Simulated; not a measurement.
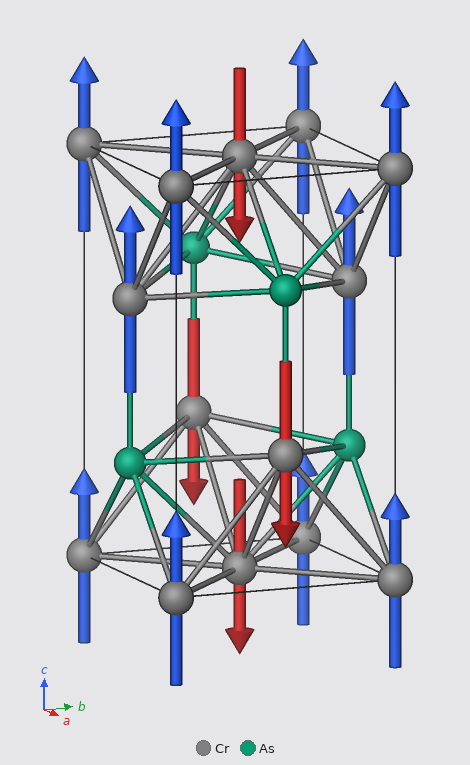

We look at a ball-and-stick model of the crystal slightly off an axis. The lines enclose the simulation cell; boundary atoms appear with their images. Arrows are the site magnetic moments above 0.25 μB (those induced on non-metal atoms are left out); longer means larger, in their computed directions (spin part only); red points roughly along the largest moment (counted as +), blue roughly against it and purple across it. The run used spinors without spin-orbit coupling, so the overall direction is arbitrary.

This is the state reached for Cr$_{2}$As. Computed with an electronic-structure code, DFT, PAW plane waves, r2SCAN. Settings: a cutoff energy of 500 eV, a 7×7×4 grid in reciprocal space, cold smearing of 0.013 eV, spinor wavefunctions.

> Describe the spin arrangement.

Antiferromagnetic (within this cell). Site moments: 2 Cr +2.5 to +3.0 μB and 2 Cr −2.5 to −3.0 μB. The net spin moment of the whole cell is 0.0 μB.

Note that this is a structure as deposited in the Crystallography Open Database, scaled to 104.7 % of the listed volume, and that it hasn't been relaxed. The program was used for an electronic-structure calculation on it.

At this level of theory the cell isn't at rest (compressed, at 8 GPa and force components up to 0.9 eV/Å), so its distances can differ from those at equilibrium, the more so the softer the solid, and its magnetic state may change on relaxation.

The run behind this (6 atoms in its input) took 2.7 min (wall time) on 2 threads (processor not recorded). Command: `dft run input.yaml --threads 2 --pin off --max-ram 5120MiB --backend cpu --events-out ev --progress --plain --runs-dir out`. The program was a development build.
